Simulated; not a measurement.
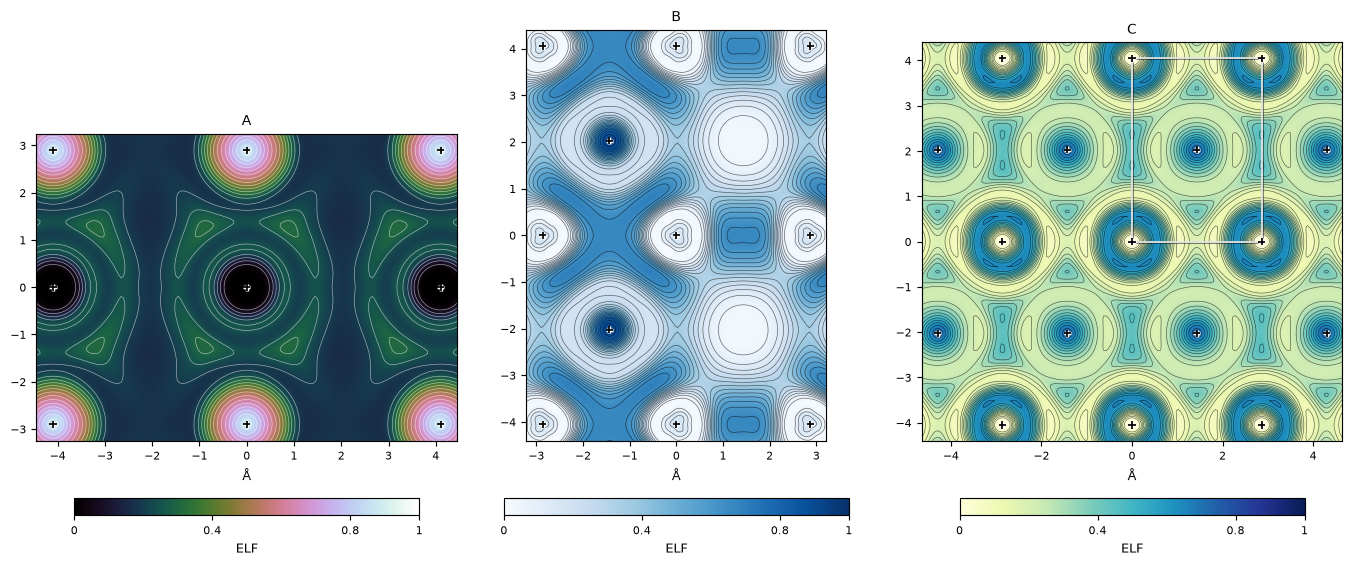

The electron localisation function of 3 systems, each on a plane through atoms (crosses mark nuclei in the plane).

Method: DFT r2SCAN, scalar-relativistic, plane waves, PAW.

System 1: InAg₃, the (110) plane of the conventional cell. Space group Pm-3m; changed on purpose from its base cell (volume × 0.94); computed pressure about 7 GPa in this cell.

```
In Ag
1.0
     4.10063    0.00000    0.00000
     0.00000    4.10063    0.00000
     0.00000    0.00000    4.10063
In Ag
1 3
Direct
  0.00000 0.00000 0.00000
  0.00000 0.50000 0.50000
  0.50000 0.00000 0.50000
  0.50000 0.50000 0.00000
```

System 2: Al₂Cu, the (101) plane of the conventional cell. Space group Fm-3m; a cell that goes back to a database of computed crystals (as listed there, or changed since), not necessarily the ambient phase; computed without spin polarisation.

```yaml
crystal:
  lattice:
    - [4.05472, 4.05472, 0.00000]
    - [-4.05472, 4.05472, 0.00000]
    - [0.00000, 0.00000, 5.73398]
  atoms:
    - { symbol: Al, position: [0.25000, 0.25000, 0.25000] }
    - { symbol: Al, position: [0.25000, 0.75000, 0.75000] }
    - { symbol: Al, position: [0.75000, 0.75000, 0.25000] }
    - { symbol: Al, position: [0.75000, 0.25000, 0.75000] }
    - { symbol: Al, position: [0.25000, 0.75000, 0.25000] }
    - { symbol: Al, position: [0.25000, 0.25000, 0.75000] }
    - { symbol: Al, position: [0.75000, 0.25000, 0.25000] }
    - { symbol: Al, position: [0.75000, 0.75000, 0.75000] }
    - { symbol: Cu, position: [0.50000, 0.00000, 0.00000] }
    - { symbol: Cu, position: [0.50000, 0.50000, 0.50000] }
    - { symbol: Cu, position: [0.00000, 0.50000, 0.00000] }
    - { symbol: Cu, position: [0.00000, 0.00000, 0.50000] }
```

System 3: TiNi, the (101) plane of the conventional cell. Space group Pm-3m; a structure from a database of computed crystals, not necessarily the ambient phase; changed on purpose from its base cell (volume × 0.88); computed pressure about 29 GPa in this cell; computed without spin polarisation.

```
Ti Ni
1.0
     2.86391    0.00000    0.00000
     0.00000    2.86391    0.00000
     0.00000    0.00000    2.86391
Ti Ni
1 1
Direct
  0.50000 0.50000 0.50000
  0.00000 0.00000 0.00000
```

Match each panel to its system.

Panel A is system 1, InAg₃: the plane holds In and Ag. In–Ag (2.90 Å): the ELF is about 0.25 at the midpoint (no localised pair shows between them). Panel B is system 2, Al₂Cu: the plane holds Al and Cu. Al–Cu (2.48 Å): the ELF peaks at about 0.70 between the atoms. Panel C is system 3, TiNi: the plane holds Ti and Ni. Ti–Ni (2.48 Å): the ELF is about 0.25 at the midpoint: no shared electron pair shows on this line.

Time and hardware: 3 timed runs behind this (r2SCAN single point; inputs of 2 to 6 atoms) needed 25 to 65 s of wall time each, on 1 to 2 threads of Arm Neoverse V1 or Intel Xeon at 2.5 GHz (Skylake/Cascade Lake). Launch command of the longest: `dft run input.yaml --threads 2 --pin off --max-ram 5120MiB --backend cpu --events-out ev --progress --plain --runs-dir out`. The hosts were shared with other jobs. The program was a development build.
